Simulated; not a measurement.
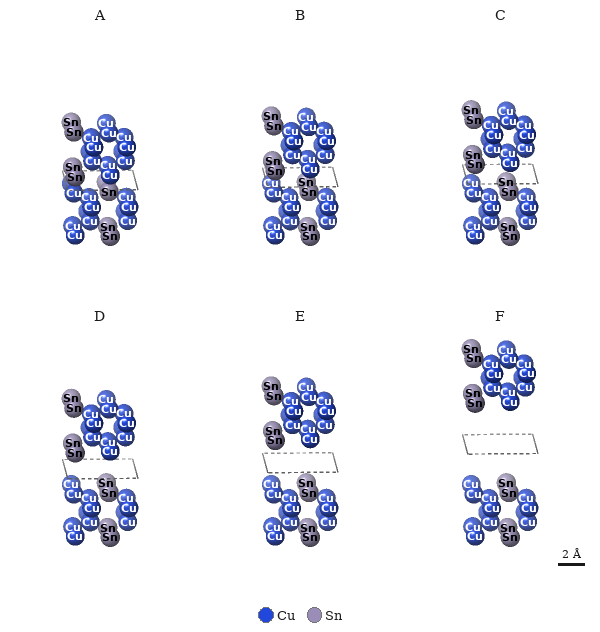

A scan of solid Cu$_{3}$Sn (P6_3/mmc) along one coordinate. The picture is a spheres-only view of the layers on both sides of the dashed plane, seen from the side, nearly along that plane.

Computed with DFT PBE, scalar-relativistic, plane waves, PAW. Set-up: plane-wave cutoff 420 eV; k-point mesh 7 × 9 × 4; occupations gaussian; smearing width 0.15 eV; no spin polarisation. Energies (free energies at the smearing named) are counted from the relaxed crystal.

Q: Which coordinate changes from frame to frame?

A: The crystal is pulled apart rigidly along the normal of the (1 0 0) plane of the conventional cell, at a cut between a plane of Cu/Sn below and one of Cu/Sn above, 1.60 Å apart. In the frames the opening is 0.00 Å (A), 0.50 Å (B), 1.00 Å (C), 2.00 Å (D), 3.00 Å (E), 6.00 Å (F). One cut stands in each cell, which starts 9.6 Å high; nothing is relaxed, and the dashed outline marks the cut. Their energies are 0.000 J/m², 0.388 J/m², 0.951 J/m², 1.506 J/m², 1.642 J/m², 1.676 J/m².

Time and hardware: 6 of the runs behind this (PBE single point; inputs of 16 atoms) took 73 s to 2.4 min of wall time each (median 1.7 min), on 2 threads of Arm Neoverse V2. The hosts were shared, so the times are rough. The program was a development build.
